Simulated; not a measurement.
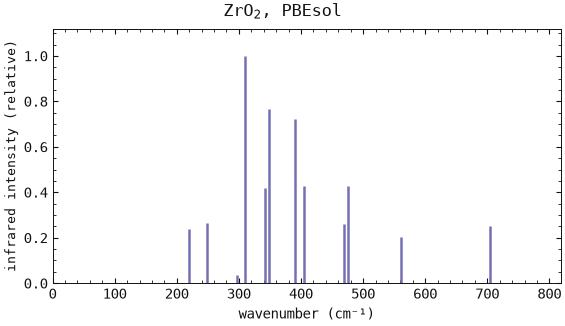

The picture above shows the infrared spectrum of the zone-centre phonons for ZrO₂, space group P2_1/c (No. 14). The spectrum is scaled to its strongest line. These are zero-field (TO) frequencies; inactive modes don't show.

Structure:
```
Zr O
1.0
     5.12838    0.00000   -0.01985
     0.00000    5.21099    0.00000
    -0.86475    0.00000    5.22499
Zr O
4 8
Direct
  0.27718 0.04326 0.20939
  0.72282 0.54326 0.29061
  0.72282 0.95674 0.79061
  0.27718 0.45674 0.70939
  0.44863 0.75771 0.47960
  0.55137 0.25771 0.02040
  0.55137 0.24229 0.52040
  0.44863 0.74229 0.97960
  0.06991 0.33630 0.34145
  0.93009 0.83630 0.15855
  0.93009 0.66370 0.65855
  0.06991 0.16370 0.84145
```

Calculation: perturbation theory at the zone centre of a relaxed insulator, optical modes (intensities summed over a level), dielectric tensors and Born charges, a negative frequency is imaginary, spin-unpolarised plane waves. Level: PBEsol.

- periodic directions: 3
- potentials: PAW
- wave cutoff: 420 eV
- k mesh: 4×4×4

> Which are the strongest infrared lines?

The strongest infrared line is at 309.5 cm⁻¹, followed by 349.0 (77 % of it), 390.9 (72 % of it) and 475.9 (43 % of it).

Time and hardware: the PBEsol phonon run behind this took 2.8 min of wall time on 4 threads of Intel Xeon Platinum 8259CL (Skylake/Cascade Lake), with a peak memory of 2 GiB. The command was `dft run input.yaml --threads 4 --pin off --max-ram 7372MiB --backend cpu --events-out ev --progress --plain --runs-dir out`. The host was shared with other jobs. The program was a development build.
